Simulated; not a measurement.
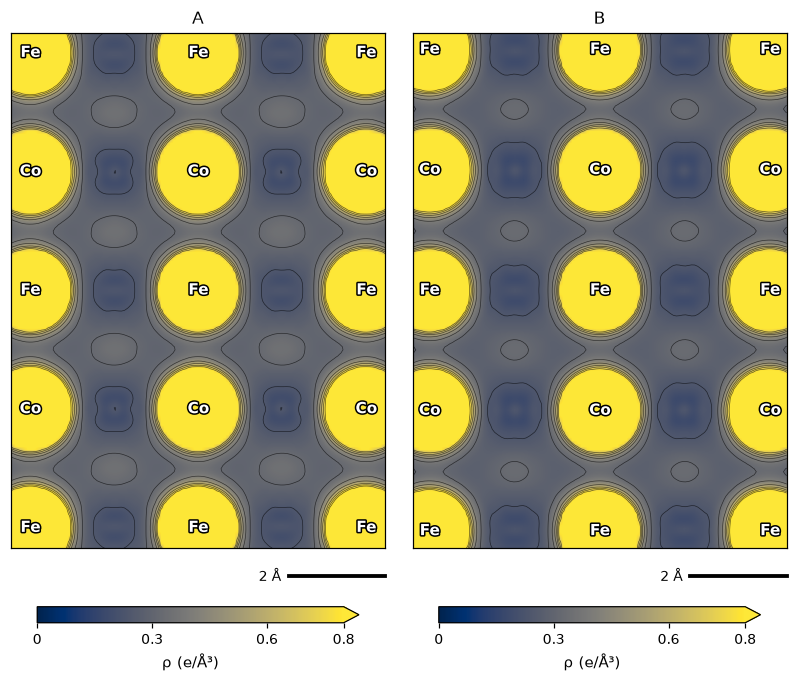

FeCo3. The valence electron density of two cells that differ in size, on the (110) plane of each (indices in the axes of the calculation cell), at one length scale and on one colour scale: B has 11.1 Å³ an atom and A 10.6.

The calculation used DFT PBE, scalar-relativistic, plane waves, PAW.

Core electrons are frozen (PAW), and the valence fields are smoothed inside the atomic spheres.

The larger cell:

```xyz
4
Lattice="3.5357 0.0000 0.0000 0.0000 3.5357 0.0000 0.0000 0.0000 3.5357" Properties=species:S:1:pos:R:3 pbc="T T T"
Fe    0.0000    0.0000    0.0000
Co    1.7679    1.7679    0.0000
Co    1.7679    0.0000    1.7679
Co    0.0000    1.7679    1.7679
```

The smaller cell: a = 3.488 Å, b = 3.488 Å, c = 3.488 Å, α = 90.00°, β = 90.00°, γ = 90.00°.

What does the compression do to the bonding and the properties?

Answer. From the larger cell to the smaller, Fe–Co goes from 2.50 to 2.47 Å, and the density at its midpoint from 0.33 to 0.36 e/Å³; the pressure goes from 1.6 to 11 GPa.

Run times: of two timed runs behind this (PBE single point; inputs of 4 atoms), the shorter needed 37 s of wall time and the longer 66 s, on one thread of Intel Xeon 6975P-C (Granite Rapids) or Intel Xeon Platinum 8259CL (Skylake/Cascade Lake). The hosts were shared with other jobs. The program was a development build.
